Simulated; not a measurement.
```cif
data_structure
_symmetry_space_group_name_H-M 'P 1'
_symmetry_Int_Tables_number 1
_cell_length_a 4.0558
_cell_length_b 4.0558
_cell_length_c 4.9320
_cell_angle_alpha 90.000
_cell_angle_beta 90.000
_cell_angle_gamma 120.000
_cell_volume 70.26
loop_
_atom_site_label
_atom_site_type_symbol
_atom_site_fract_x
_atom_site_fract_y
_atom_site_fract_z
_atom_site_occupancy
Al1 Al 0.00000 0.00000 0.00000 1
Al2 Al 0.33333 0.66667 0.35086 1
Al3 Al 0.66667 0.33333 0.64914 1
Cu1 Cu 0.33333 0.66667 0.84151 1
Cu2 Cu 0.66667 0.33333 0.15849 1
```

Space group P-3m1; a cell that goes back to a database of computed crystals (as listed there, or changed since), not necessarily the ambient phase; computed without spin polarisation.

Level of theory: DFT LDA, scalar-relativistic, plane waves, PAW.

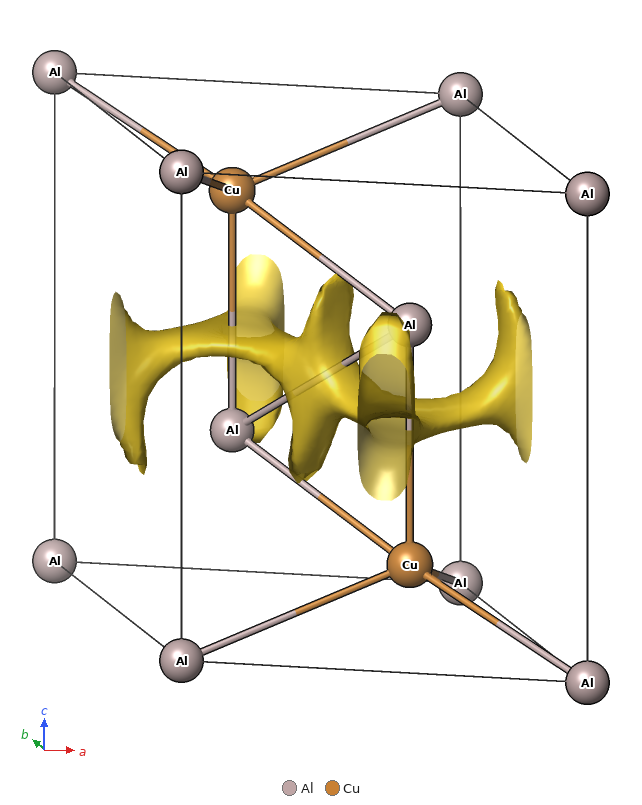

Al3Cu2. Isosurface of the electron localisation function at 0.65 (yellow), seen slightly off an axis. Only the valence region is drawn (cores and ρ < 0.01 e/Å³ removed). Sticks mark near contacts.

> Where are the electrons localised?

The ELF exceeds this value in sheets that run through the cell in two directions, counted in one cell of 5 atoms. Any copies at cell faces, edges or corners count once.

Values along some short contacts:
Al–Cu (2.42 Å): the ELF peaks at about 0.70 between the atoms. Al–Al (2.77 Å): the ELF peaks at about 0.70 between the atoms.

Time and hardware: a run of the LDA cell relaxation behind this (5 atoms in its input) took 41 s of wall time on 2 threads of AMD EPYC 7R43 (Zen 3), with a peak memory of 0.56 GiB. The command was `dft run input.yaml --threads 2 --pin off --max-ram 5120MiB --backend cpu --events-out ev --progress --plain --runs-dir out`. The host was shared, and the program was a development build.
